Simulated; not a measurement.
Consider Ta₄HO (slab).

```yaml
crystal:
  lattice:
    - [2.95259, 0.00000, 0.00000]
    - [0.00000, 2.95259, 0.00000]
    - [0.00000, 0.00000, 26.14339]
  atoms:
    - { symbol: Ta, position: [0.50000, 0.50000, 0.32513] }
    - { symbol: Ta, position: [0.00000, 0.00000, 0.40499] }
    - { symbol: Ta, position: [0.53111, 0.50001, 0.48868] }
    - { symbol: Ta, position: [0.05022, 0.99980, 0.56644] }
    - { symbol: O, position: [0.04300, 0.49982, 0.62654] }
    - { symbol: H, position: [0.75681, 0.49975, 0.64574] }
```

Relaxed with some atoms or directions held in place (force components of up to 0.6 eV/Å remain); computed without spin polarisation.

Theory: DFT PBEsol, scalar-relativistic, plane waves, PAW.

**What will maps of the valence pseudo-density and electron localisation function show?**

O–H (0.98 Å): ρ is about 3.6 e/Å³ halfway; the ELF climbs to about 1 towards the hydrogen, as it does in any bond to H (an ordinary covalent bond to hydrogen).
Ta–Ta (2.95 Å): ρ is about 0.28 e/Å³ halfway; the ELF is about 0.35 at the midpoint.

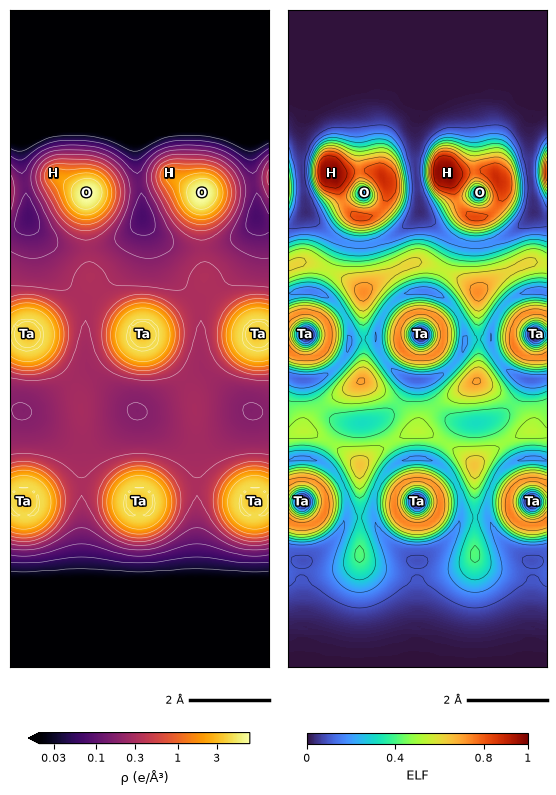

Computed valence pseudo-density and electron localisation function on the (010) plane of the calculation cell, a cut from vacuum to vacuum, in this order. 

The density is the valence pseudo-density of a PAW calculation; it isn't the true density close to the nuclei.

The PBEsol relaxation behind this (6 atoms in its input) took 3 min of wall time on 2 threads of Arm Neoverse V1, with a peak memory of 0.63 GiB. The command was `dft run input.yaml --threads 2 --pin off --max-ram 5120MiB --backend cpu --events-out ev --progress --plain --runs-dir out`. The host was shared, so the time is rough. The program was a development build.
